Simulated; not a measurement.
# A series of single points on KNbO3

System: KNbO3 (P4mm, 5 atoms in the cell).
Method: Kohn-Sham DFT of a periodic cell, PBE, built-in PAW, no spin polarisation.

The 7 runs differ only in the geometry, by an even scaling of the cell at fixed fractional positions. The structure derives from an entry of the Crystallography Open Database.

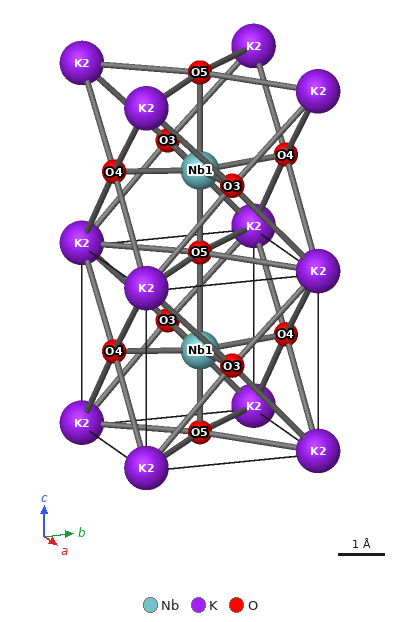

Figure 1. The structure of run 4 (ball-and-stick view of the cell of the calculation, repeated 1 × 1 × 2, seen slightly off an axis; atoms are numbered from 1 in the order of the input).

### Input of run 4
```yaml
crystal:
  lattice:
    - [3.996, 0.0, 0.0]
    - [0.0, 3.996, 0.0]
    - [0.0, 0.0, 4.063]
  atoms:
    - { symbol: Nb, position: [0.5, 0.5, 0.5] }
    - { symbol: K, position: [0.0, 0.0, 0.018] }
    - { symbol: O, position: [0.0, 0.5, 0.54] }
    - { symbol: O, position: [0.5, 0.0, 0.54] }
    - { symbol: O, position: [0.5, 0.5, 0.044] }
hamiltonian:
  xc: pbe
  pseudopotentials: { kind: paw }
kpoints:
  mp_grid: { grid: [7, 7, 7] }
scf:
  occupations: { method: fermi_dirac, width: 0.05 }
output:
  forces: true
  stress: true
  eigenvalues: true
```

Command:
```bash
dft run input.yaml --threads 2 --pin off --max-ram 5120MiB --backend cpu --events-out ev --progress --plain --runs-dir out
```

Run 2 differs from it as follows:
```diff
-    - [3.996, 0.0, 0.0]
-    - [0.0, 3.996, 0.0]
-    - [0.0, 0.0, 4.063]
+    - [3.9419933796, 0.0, 0.0]
+    - [0.0, 3.9419933796, 0.0]
+    - [0.0, 0.0, 4.0080878632]
```

### Results, with one run withheld

| run | volume per atom (Å³) | free energy per atom, from the lowest run given (meV) | pressure (GPa) | gap on the mesh (eV) |
| --- | --- | --- | --- | --- |
| 1 | 12.197 | 48.68 | 16.43 | 1.82 |
| 2 | 12.457 | ? | ? | ? |
| 3 | 12.716 | 10.93 | 7.22 | 1.73 |
| 4 | 12.976 | 2.44 | 3.31 | 1.68 |
| 5 | 13.235 | 0.00 | −0.21 | 1.64 |
| 6 | 13.495 | 2.92 | −3.36 | 1.59 |
| 7 | 13.754 | 10.75 | −6.20 | 1.55 |

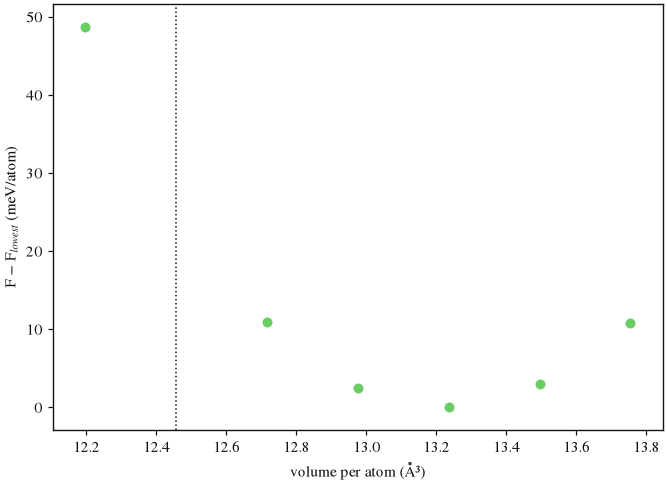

Figure 2. Free energy per atom of the runs given; the dotted line marks run 2.

What should run 2 give?

A cubic polynomial in V^(−2/3) (the Birch–Murnaghan form), fitted to the 6 runs given, misses them by at most 0.02 meV per atom. With x = V^(−2/3) − 0.18045 Å⁻², it reads F = 1.2191 + 1575.4 x + 4.9877e+05 x² + 4.6343e+05 x³ (meV per atom). At run 2 it gives 26.06 meV per atom, and the run itself gives 26.10. The slope of the fit gives a pressure −dF/dV of 11.56 GPa there, and the run prints 11.57 GPa. The fit has its minimum at 13.219 Å³ per atom, where V d²F/dV² gives 171 GPa. Cell shape and fractional positions are held, so this is the stiffness under even scaling; the relaxed bulk modulus wasn't computed. The gap on the mesh goes, without turning, from 1.82 eV in run 1 to 1.55 eV in run 7; run 2 has 1.77 eV. These are gaps of this functional on this mesh, which can miss the band edges; they aren't the measured gap.

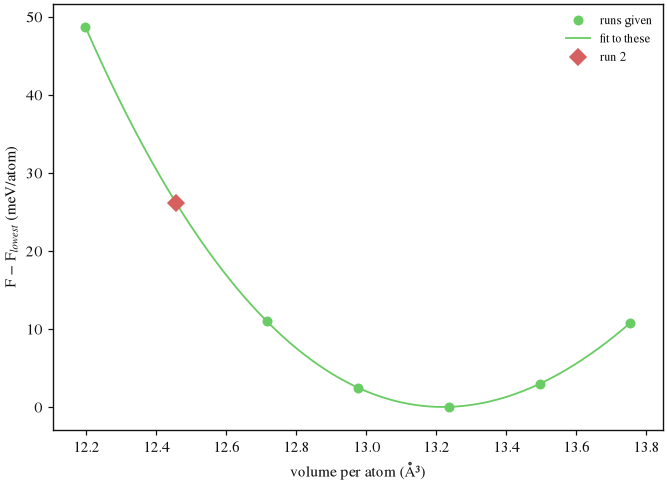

Figure 3. The fit and the withheld run.

### Output, shortened to warnings, some set-up lines, iterations and results (run 2)
```
Basis set: ecut = 420 eV, 1221 PW (Γ), exchange–correlation on 54×54×54 points (8 copies of the dense FFT grid, shifted against one another)
Symmetry: 8 space group operations
k-points: 40 of 343 (time reversal used)
Initial density: superposition of atomic densities (neutral atoms: chi_scale 0, normalization atom), corrected by the library's trained network
[...]
SCF iter   1: F=—  HF=-7797.440155 eV  |F-HF|=—  |Δ(HF+E_count)|=         —  Δρ=1.78e-3  dr2=1.57e-3  ethr=1.77e-3  ⟨swp⟩=6.0  Hψ=4933  notcnv=0
SCF iter   2: F=—  HF=-7797.440355 eV  |F-HF|=—  |Δ(HF+E_count)|=   2.00e-4  Δρ=8.84e-4  dr2=2.65e-4  ethr=3.93e-6  ⟨swp⟩=2.0  Hψ=1705  notcnv=0
SCF iter   3: F=—  HF=-7797.440433 eV  |F-HF|=—  |Δ(HF+E_count)|=   7.73e-5  Δρ=4.34e-4  dr2=4.66e-5  ethr=6.64e-7  ⟨swp⟩=2.0  Hψ=1385  notcnv=0
SCF iter   4: F=—  HF=-7797.440802 eV  |F-HF|=—  |Δ(HF+E_count)|=   3.69e-4  Δρ=1.11e-4  dr2=4.23e-6  ethr=1.16e-7  ⟨swp⟩=2.0  Hψ=1664  notcnv=0
SCF iter   5: F=—  HF=-7797.440806 eV  |F-HF|=—  |Δ(HF+E_count)|=   4.48e-6  Δρ=3.23e-5  dr2=4.58e-7  ethr=1.06e-8  ⟨swp⟩=2.2  Hψ=1671  notcnv=0
SCF iter   6: F=-7797.440806 eV  HF=-7797.440806 eV  |F-HF|=9.75e-10  |Δ(HF+E_count)|=   5.15e-8  Δρ=9.43e-6  dr2=4.44e-8  ethr=2.50e-10  ⟨swp⟩=8.2  Hψ=4554  notcnv=0
SCF 1 converged in 6 iterations: F = -7797.440806 eV  dr2 = 4.44e-8
SCF converged after 6 iterations
Free energy (F): -7797.440806 eV
Harris-Foulkes:  -7797.440806 eV  (|F-HF|=9.75e-10)
Internal energy: -7797.440806 eV  (E = F + TS)
E sigma→0 (E₀):  -7797.440806 eV
Fermi energy:    9.721854 eV
--- Per-component energies (eV) ---
  E_band       = -205.757818
  E_kinetic    = 1181.128689
  E_local      = -2353.881607  (includes V_loc(G=0)·N_el)
  E_nonlocal   = 270.970471
  E_hartree    = 801.290071
  E_xc         = -535.355207
  E_vxc        = -664.578343  (∫ρ·V_xc dr)
  E_paw        = -4328.167583  (= ΣΔE_a)
  E_vpaw       = -241.982756  (= ΣTr[D̂ρ^β])
  E_aug_tail   = 0.007312  (compensation charges beyond the density's cutoff)
  E_ewald      = -2833.432951
  E_smearing   = -0.000000  (= −TS)
  E_closure    = 0.000000  (closes the sum)
  Σ components = -7797.440806   (vs F -7797.440806, Δ=0.00e0)
--- Forces (eV/Å), atoms counted from 1 ---
  atom   1  Nb     0.00000000     0.00000000     0.58253656
  atom   2  K     -0.00000000     0.00000000    -0.00830005
  atom   3  O      0.00000000    -0.00000000     0.08246050
  atom   4  O      0.00000000    -0.00000000     0.08246050
  atom   5  O     -0.00000000     0.00000000    -0.73915405
  max |Σ_I F_I| component: 3.45e-6 eV/Å
--- Stress (GPa, compression-positive) ---
       10.564723       0.000000       0.000000
        0.000000      10.564723       0.000000
        0.000000       0.000000      13.593040
  P = ⅓ Tr σ = 11.5742 GPa (115.742 kbar)
```

Run times: 7 timed runs behind this (PBE single point; inputs of 5 atoms) took 3 to 3.6 s of wall time each (median 3.3 s), on 2 threads of Arm Neoverse V1. The hosts were shared, and the program was a development build.
